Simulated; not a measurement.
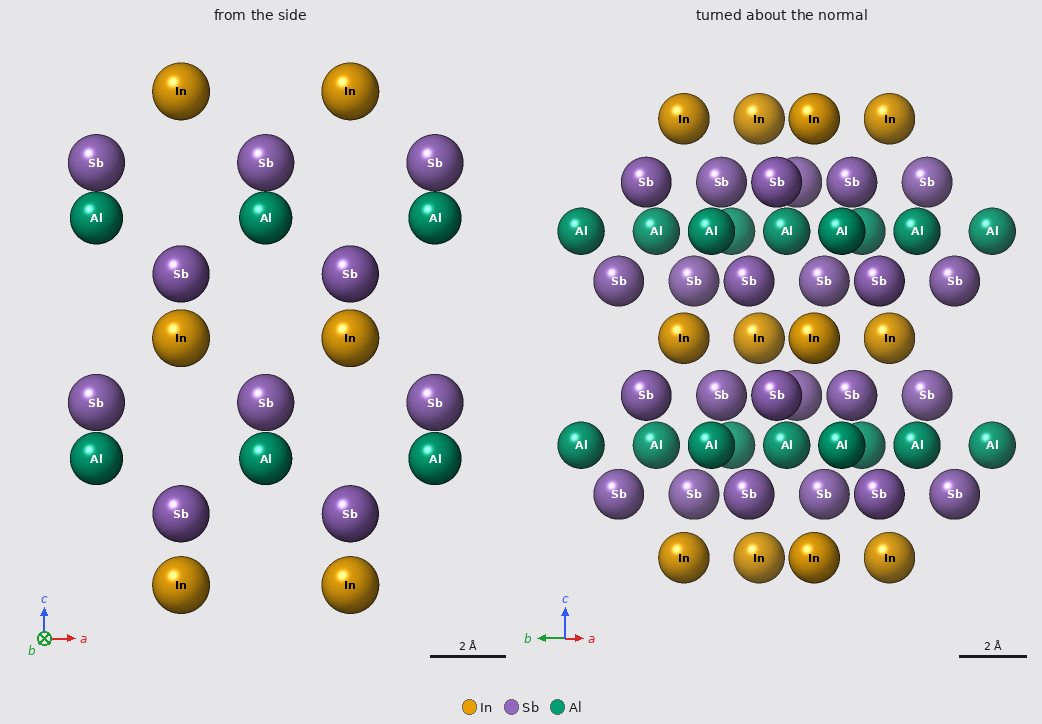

A spheres-only picture of a periodic slab, seen from the side and turned about the normal. The surface normal points up in side views; the vacuum is left out. 2×2 cells are drawn in the plane, with atoms at the edges repeated.

The cell holds 2 Al, 3 In, 4 Sb. The slab was cut from bulk AlInSb2 (P-4m2).

Question: Are the two faces alike, and what ends them?

Answer: The top face ends in In, the bottom face in In. The two faces are alike.

Question: What is the thickness of the slab?

Answer: About 13 Å from the lowest to the highest atom.

Question: What layers make up the slab, from top to bottom?

Answer: Nine planes: In / Sb / Al / Sb / In / Sb / Al / Sb / In.

Question: What facet is shown?

Answer: (0 0 1).

It derives from a structure listed in the Materials Project, from which, or from its relaxed cell, a slab was cut. The atoms were relaxed in a fixed cell with DFT PBE, scalar-relativistic, plane waves, PAW.

Time and hardware: the PBE relaxation behind this (9 atoms in its input) needed 14 min on one thread of Intel Xeon at 2.5 GHz (Skylake/Cascade Lake), with a peak memory of 1.1 GiB. The host was shared, and the program was a development build.
